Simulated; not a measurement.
Input file:

```
crystal:
  lattice:
    - [1.5765553979, 0.9102246834, 5.997373112]
    - [-1.5765553979, 0.9102246834, 5.997373112]
    - [0.0, -1.8204493668, 5.997373112]
  atoms:
    - { symbol: Mo, position: [-0.0688466837, 0.032830165, 0.0214031819] }
    - { symbol: S, position: [0.7957945888, 0.718406303, 0.7488290973] }
    - { symbol: S, position: [0.6063520948, 0.5820635319, 0.5630677207] }
basis:
  ecutwfc: 420
kpoints:
  mp_grid: { grid: [9, 9, 9] }
hamiltonian:
  xc: pbe
  dispersion: d3bj
scf:
  occupations: { method: gaussian, width: 0.05 }
output:
  forces: true
  stress: true
  eigenvalues: true
  write_density: true
  write_potential: true
  elf: true
  volumetric_format: npy
relax:
  adjacent_minimum: "off"
  f_tol: 0.01
  max_steps: 80
```

Command:

```sh
dft run input.yaml --threads 1 --pin off --max-ram 2560MiB --backend cpu --events-out ev --progress --plain --runs-dir out
```

Below, planes, directions and counts refer to the conventional cell (a = 3.15 Å, b = 3.15 Å, c = 17.99 Å, α = 90.00°, β = 90.00°, γ = 120.00°).

The fields are those of the relaxed geometry.

Space group R3m; changed on purpose from its base cell (all atoms moved at random, sigma 0.1 A a component; relaxed back); computed without spin polarisation.

Theory: DFT PBE+D3(BJ), scalar-relativistic, plane waves, PAW.

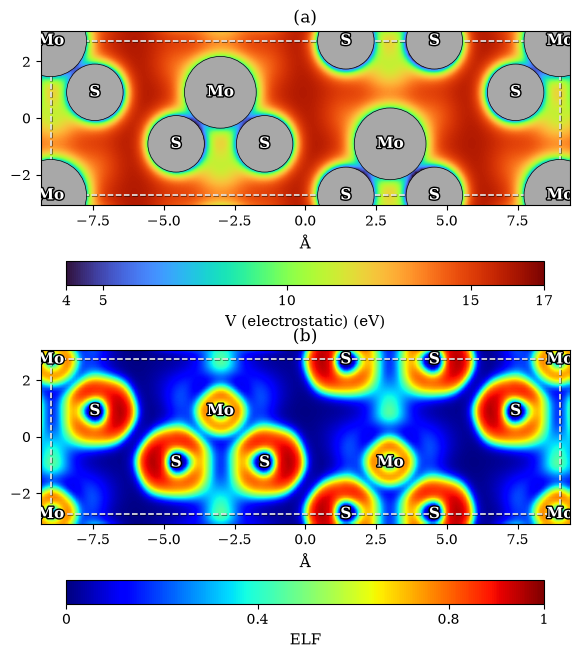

MoS₂. (a) electrostatic potential energy of an electron; (b) ELF on the (110) plane of the conventional cell. Grey discs cover the atomic cores in the potential map.

In a PAW calculation such maps are meaningful between the atoms, not at the nuclei.

### Describe what can be read from this map.

Atoms in the plane: Mo and S. Mo–S (2.40 Å): the ELF peaks at about 0.85 in the valence shell of S, 0.8 Å from its nucleus, and is about 0.45 at the midpoint. The features right at Mo lie inside the PAW spheres, where the map follows smoothed inner orbitals and isn't to be read closely. Outside the cores the potential energy rises away from the atoms and is highest about 2.3 Å from the nearest atoms; its zero is arbitrary.

### Metal or insulator at this level of theory?

It is gapped, with a Kohn–Sham gap of 0.89 eV at the computed k-points, an upper bound to the gap of this method.

Cost: the PBE+D3(BJ) relaxation behind this (3 atoms in its input) took 78 s of wall time on one thread of Intel Xeon 6975P-C (Granite Rapids), with a peak memory of 0.68 GiB. The host was shared with other jobs. The program was a development build.
